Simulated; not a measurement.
**A series of single points on Rh**

System: Rh (2 atoms in the cell).
Method: DFT PBEsol, scalar-relativistic, plane waves, PAW, no spin polarisation.

The 8 runs differ only in the geometry, by a shift of atoms along one path in a fixed cell. The shift s is measured from run 5: Rh2 moves along the Cartesian direction (0.00, 0.00, −1.00), and Rh1 with it in fixed proportion. The structure derives from a Materials Project entry.

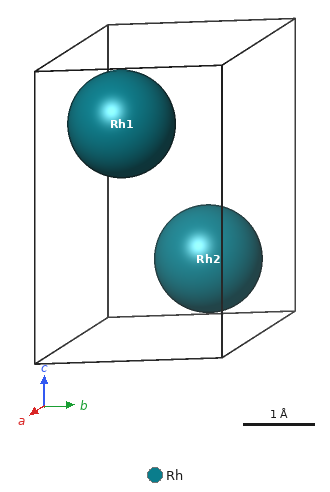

Figure 1. The structure of run 5 (spheres-only view of the cell of the calculation, seen slightly off an axis; atoms are numbered from 1 in the order of the input). An atom can appear more than once, as a periodic image.

**Input of run 5**
```yaml
crystal:
  lattice:
    - [2.6887360848, 0.0, 0.0]
    - [-1.3443680424, 2.3285137535, 0.0]
    - [0.0, 0.0, 4.3290202437]
  atoms:
    - { symbol: Rh, position: [0.6666666667, 0.3333333333, 0.7603949618] }
    - { symbol: Rh, position: [0.3333333333, 0.6666666667, 0.2396050382] }
basis:
  ecutwfc: 420
kpoints:
  mp_grid: { grid: [24, 24, 14] }
hamiltonian:
  xc: pbesol
scf:
  occupations: { method: gaussian, width: 0.15 }
output:
  forces: true
  stress: true
  eigenvalues: true
```

Command:
```bash
dft run input.yaml --threads 2 --pin off --max-ram 5120MiB --backend cpu --events-out ev --progress --plain --runs-dir out
```

Run 7 differs from it as follows:
```diff
-    - { symbol: Rh, position: [0.6666666667, 0.3333333333, 0.7603949618] }
-    - { symbol: Rh, position: [0.3333333333, 0.6666666667, 0.2396050382] }
+    - { symbol: Rh, position: [0.6666666667, 0.3333333333, 0.7707899236] }
+    - { symbol: Rh, position: [0.3333333333, 0.6666666667, 0.2292100764] }
```

**Results, with one run withheld**

```tsv
run	shift s of Rh2 (Å)	free energy per atom, from the lowest run given (meV)	pressure (GPa)	force along the path (eV/Å)
1	−0.1650	175.13	10.00	6.065
2	−0.1050	41.16	2.58	2.936
3	−0.0300	0.00	0.27	−0.729
4	−0.0150	8.21	0.74	−1.461
5	0.0000	21.92	1.51	−2.195
6	0.0300	65.98	3.97	−3.686
7	0.0450	?	?	?
8	0.0600	132.78	7.68	−5.236
```

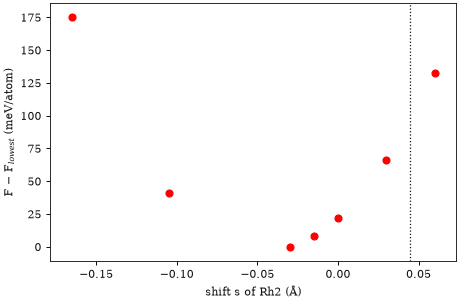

Figure 2. Free energy per atom of the runs given; the dotted line marks run 7.

Fit the runs given and predict run 7.

A cubic polynomial in the coordinate, fitted to the 7 runs given, misses them by at most 0.32 meV per atom. With x = s + 0.0321, it reads F = −0.96745 + 320.26 x + 12315 x² − 468.87 x³ (meV per atom). At run 7 it gives 96.72 meV per atom, and the run itself gives 96.48. The slope of the fit gives a force −dF/ds of −4.422 eV/Å along the path (summed over the atoms that move), and the printed forces give −4.450 eV/Å. The fit has its minimum at s = −0.0451 Å.

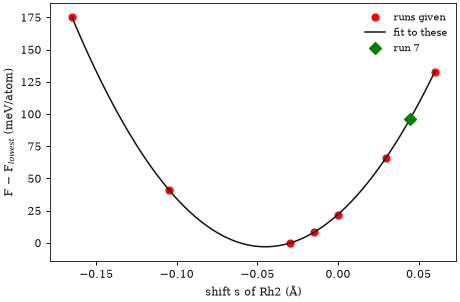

Figure 3. The fit and the withheld run.

**Output, shortened to warnings, some set-up lines, iterations and results (run 7)**
```
Basis set: ecut = 420 eV, 537 PW (Γ), exchange–correlation on 36×36×60 points (8 copies of the dense FFT grid, shifted against one another)
Symmetry: 12 space group operations
k-points: 776 of 8064
Initial density: superposition of atomic densities (neutral atoms: chi_scale 0, normalization atom), corrected by the library's trained network
[...]
SCF iter   1: F=—  HF=-12677.236224 eV  |F-HF|=—  |Δ(HF+E_count)|=         —  Δρ=1.27e-2  dr2=3.02e-2  ethr=1.77e-3  ⟨swp⟩=4.7  Hψ=61896  notcnv=0
SCF iter   2: F=—  HF=-12677.232405 eV  |F-HF|=—  |Δ(HF+E_count)|=   3.82e-3  Δρ=6.75e-3  dr2=8.74e-3  ethr=8.89e-5  ⟨swp⟩=1.4  Hψ=25707  notcnv=0
SCF iter   3: F=—  HF=-12677.230155 eV  |F-HF|=—  |Δ(HF+E_count)|=   2.25e-3  Δρ=6.66e-4  dr2=1.98e-4  ethr=2.57e-5  ⟨swp⟩=2.0  Hψ=23012  notcnv=0
SCF iter   4: F=—  HF=-12677.230200 eV  |F-HF|=—  |Δ(HF+E_count)|=   4.44e-5  Δρ=6.43e-4  dr2=2.84e-4  ethr=5.83e-7  ⟨swp⟩=2.8  Hψ=31591  notcnv=0
SCF iter   5: F=—  HF=-12677.230127 eV  |F-HF|=—  |Δ(HF+E_count)|=   7.33e-5  Δρ=5.69e-5  dr2=2.16e-7  ethr=5.83e-7  ⟨swp⟩=2.0  Hψ=23175  notcnv=0
SCF iter   6: F=—  HF=-12677.230121 eV  |F-HF|=—  |Δ(HF+E_count)|=   5.68e-6  Δρ=8.78e-6  dr2=7.77e-9  ethr=2.94e-10  ⟨swp⟩=5.8  Hψ=71159  notcnv=0
SCF iter   7: F=-12677.230121 eV  HF=-12677.230121 eV  |F-HF|=7.22e-10  |Δ(HF+E_count)|=  5.77e-10  Δρ=2.30e-6  dr2=9.88e-10  ethr=2.29e-11  ⟨swp⟩=2.0  Hψ=50270  notcnv=0
SCF 1 converged in 7 iterations: F = -12677.230121 eV  dr2 = 9.88e-10
SCF converged after 7 iterations
Free energy (F): -12677.230121 eV
Harris-Foulkes:  -12677.230121 eV  (|F-HF|=7.22e-10)
Internal energy: -12677.194424 eV  (E = F + TS)
E sigma→0 (E₀):  -12677.212272 eV
Entropy (-TS):   -0.035697 eV (-17.849 meV/atom)
Fermi energy:    22.813466 eV
--- Per-component energies (eV) ---
  E_band       = -163.132287
  E_kinetic    = 1148.644318
  E_local      = -3149.043889  (includes V_loc(G=0)·N_el)
  E_nonlocal   = 713.169645
  E_hartree    = 1112.259638
  E_xc         = -441.896203
  E_vxc        = -556.828876  (∫ρ·V_xc dr)
  E_paw        = -7047.898128  (= ΣΔE_a)
  E_vpaw       = -543.594943  (= ΣTr[D̂ρ^β])
  E_aug_tail   = 0.001704  (compensation charges beyond the density's cutoff)
  E_ewald      = -5012.983909
  E_core_change = 0.552399  (= ΣΔE_core)
  E_smearing   = -0.035697  (= −TS)
  E_closure    = 0.000000  (closes the sum)
  Σ components = -12677.230121   (vs F -12677.230121, Δ=0.00e0)
--- Forces (eV/Å), atoms counted from 1 ---
  atom   1  Rh    -0.00000000    -0.00000000    -2.22477595
  atom   2  Rh    -0.00000000     0.00000000     2.22477595
  max |Σ_I F_I| component: 9.25e-18 eV/Å
--- Stress (GPa, compression-positive) ---
        4.116901       0.000000       0.000000
       -0.000000       4.116901      -0.000000
       -0.000000      -0.000000       8.773570
  P = ⅓ Tr σ = 5.6691 GPa (56.691 kbar)
```

Time and hardware: 8 timed runs behind this (PBEsol single point; inputs of 2 atoms) took 8 to 9.6 s of wall time each (median 9 s), on 2 threads of Arm Neoverse V2. The hosts were shared, and the program was a development build.
